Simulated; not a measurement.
Read the following structure.

```cif
data_structure
_symmetry_space_group_name_H-M 'P 1'
_symmetry_Int_Tables_number 1
_cell_length_a 3.4803
_cell_length_b 3.4499
_cell_length_c 5.5906
_cell_angle_alpha 89.575
_cell_angle_beta 88.849
_cell_angle_gamma 119.134
_cell_volume 58.61
loop_
_atom_site_label
_atom_site_type_symbol
_atom_site_fract_x
_atom_site_fract_y
_atom_site_fract_z
_atom_site_occupancy
Pb1 Pb 0.33333 0.66667 0.25000 1
Pb2 Pb 0.66667 0.33333 0.75000 1
```

> What would you see if this were drawn?

The element is lead. Strictly the space group is P-1 (No. 2, within 0.01 Å). It is a distorted form of a primitive hexagonal structure, space group P6_3/mmc (No. 194) within 0.25 Å: hexagonal close-packed (Mg type). The cell holds two atoms.

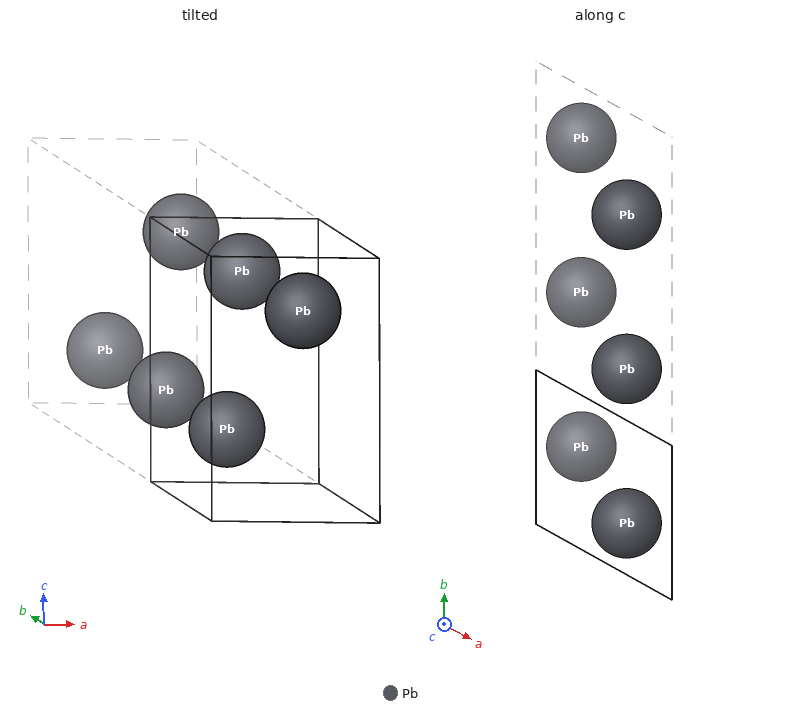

A spheres-only rendering, viewed slightly off an axis and along the c axis. A block of 1×3×1 cells is shown, with one unit cell in solid outline.

Origin of the cell: a structure as deposited in the Crystallography Open Database. The cell was then strained or its atoms displaced on purpose. It was run through an electronic-structure code as a DFT input.

Timing: the run behind this (2 atoms in its input) needed 35 s (wall time) on one thread of Intel Xeon Platinum 8488C (Sapphire Rapids), with a peak memory of 0.9 GiB. Command: `dft run input.yaml --threads 1 --pin off --max-ram 3072MiB --backend cpu --events-out ev --progress --plain --runs-dir out`. The host was shared, so the time is rough. The program was a development build.
